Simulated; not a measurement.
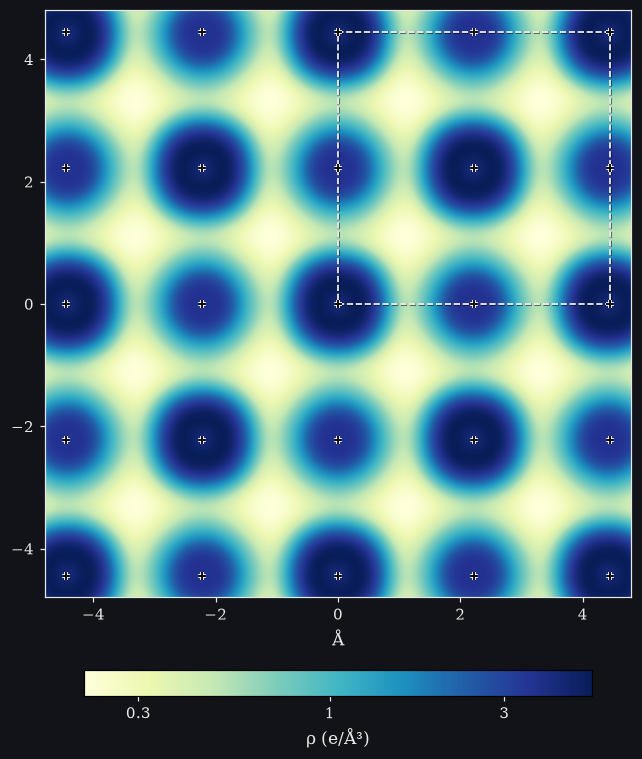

The valence electron density on a plane through atoms (crosses mark nuclei in the plane).

All numbers below come from DFT, PBEsol, PAW with the program's default frozen-core files, scalar-relativistic.

Candidates:
A. NbN, a = 4.45 Å, b = 4.45 Å, c = 4.45 Å, α = 90.00°, β = 90.00°, γ = 90.00°. Space group Fm-3m; computed pressure about −14 GPa in this cell.
B. BaTiO₃, a = 4.01 Å, b = 4.01 Å, c = 4.03 Å, α = 90.00°, β = 90.00°, γ = 90.00°. Space group P4/mmm; computed pressure about −6 GPa in this cell; computed without spin polarisation.
C. CdTe, a = 6.13 Å, b = 6.19 Å, c = 6.09 Å, α = 90.00°, β = 90.00°, γ = 90.00°. Space group Cmcm; a cell that goes back to a database of computed crystals (as listed there, or changed since), not necessarily the ambient phase; computed pressure about −3 GPa in this cell.

Q: Which system is this?

A: Candidate A: NbN on the (010) plane of the conventional cell, which holds Nb and N. Nb–N (2.22 Å): ρ at the midpoint is about 0.52 e/Å³.

Timing: 3 timed runs behind this (inputs of 2 to 5 atoms) needed 2.5 to 37 s of wall time each, on 1 to 2 threads of Intel Xeon 6975P-C (Granite Rapids). The hosts were shared, so the times are rough. The program was a development build.
